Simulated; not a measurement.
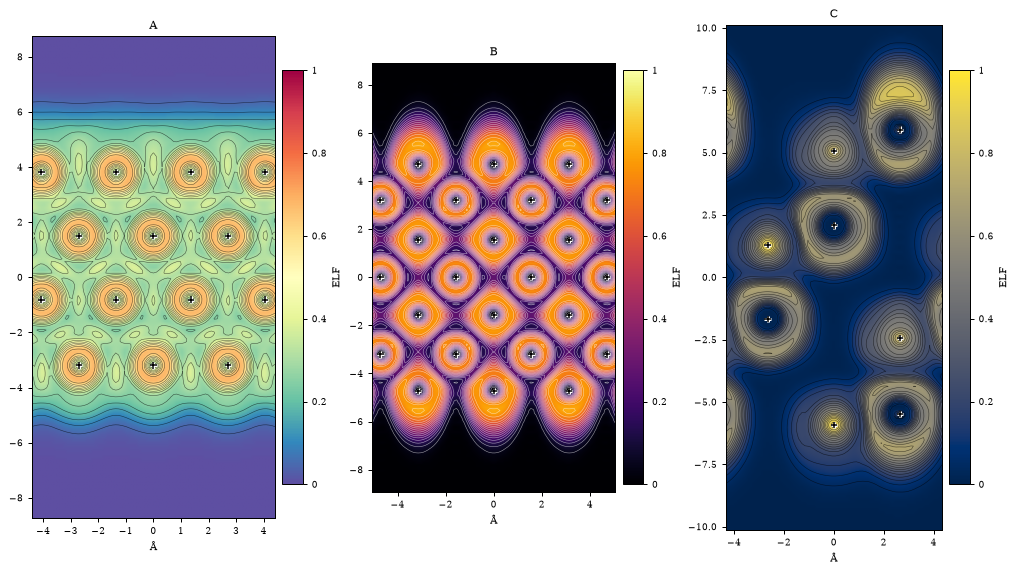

The ELF of 3 systems, each on a plane through atoms (crosses mark nuclei in the plane).

Theory: DFT PBEsol, scalar-relativistic, plane waves, PAW.

System 1: Ir (slab), the (010) plane of the calculation cell, a cut from vacuum to vacuum. Computed without spin polarisation.

```
Ir
1.0
     2.70838    0.00000    0.00000
     0.00000    6.63415    0.00000
     0.00000    0.00000   24.38211
Ir
13
Direct
  0.50000 0.65169 0.31370
  0.00000 0.33148 0.34372
  0.50000 0.00135 0.36884
  0.00000 0.66948 0.40436
  0.50000 0.33117 0.43831
  0.00000 0.99861 0.46679
  0.50000 0.66667 0.50000
  0.00000 0.33472 0.53321
  0.50000 0.00217 0.56169
  0.00000 0.66385 0.59564
  0.50000 0.33198 0.63116
  0.00000 0.00186 0.65628
  0.50000 0.68164 0.68630
```

System 2: TaC (slab), the (010) plane of the calculation cell, a cut from vacuum to vacuum. Computed without spin polarisation.

```
CELL_PARAMETERS angstrom
3.13930 0.00000 0.00000
0.00000 4.43965 0.00000
0.00000 0.00000 24.41791
ATOMIC_POSITIONS crystal
Ta 0.50000 0.50000 0.31451
C 0.50000 0.00000 0.30655
Ta 0.00000 0.00000 0.36865
C 0.00000 0.50000 0.37073
Ta 0.50000 0.50000 0.43495
C 0.50000 0.00000 0.43603
Ta 0.00000 0.00000 0.50000
C 0.00000 0.50000 0.50000
Ta 0.50000 0.50000 0.56505
C 0.50000 0.00000 0.56397
Ta 0.00000 0.00000 0.63135
C 0.00000 0.50000 0.62927
Ta 0.50000 0.50000 0.68549
C 0.50000 0.00000 0.69345
```

System 3: CdHgTe₂ (slab), the (110) plane of the calculation cell, a cut from vacuum to vacuum. 

```cif
data_structure
_symmetry_space_group_name_H-M 'P 1'
_symmetry_Int_Tables_number 1
_cell_length_a 4.5990
_cell_length_b 4.5990
_cell_length_c 27.1761
_cell_angle_alpha 90.000
_cell_angle_beta 90.000
_cell_angle_gamma 120.000
_cell_volume 497.79
loop_
_atom_site_label
_atom_site_type_symbol
_atom_site_fract_x
_atom_site_fract_y
_atom_site_fract_z
_atom_site_occupancy
Cd1 Cd 0.66667 0.33333 0.28724 1
Te1 Te 0.00000 0.00000 0.30312 1
Hg1 Hg 0.00000 0.00000 0.41526 1
Te2 Te 0.33333 0.66667 0.44399 1
Cd2 Cd 0.33333 0.66667 0.55242 1
Te3 Te 0.66667 0.33333 0.58172 1
Hg2 Hg 0.66667 0.33333 0.69189 1
Te4 Te 0.00000 0.00000 0.72312 1
```

Question: Which map belongs to which system?

Answer: Panel A is system 1, Ir: the plane holds Ir. Ir–Ir (2.67 Å): the ELF is about 0.35 at the midpoint. Panel B is system 2, TaC: the plane holds C and Ta. Ta–C (2.18 Å): the ELF peaks at about 0.75 in the valence shell of C, 0.7 Å from its nucleus, and is about 0.30 at the midpoint. Panel C is system 3, CdHgTe₂: the plane holds Cd, Te and Hg. Cd–Te (2.69 Å): the ELF is about 0.45 at the midpoint.

Wall time of the runs: PBEsol relaxation (8 atoms), 80 s on 4 threads of Arm Neoverse V2; PBEsol single point (2 runs, 13 to 14 atoms), 2.3 to 4.1 min each on 2 to 8 threads of Arm Neoverse V1. Launch command of the longest: `dft run input.yaml --threads 2 --pin off --max-ram 5632MiB --backend cpu --events-out ev --progress --plain --runs-dir out`. Each time covers all that its run computed. The hosts were shared, so the times are rough. The program was a development build.
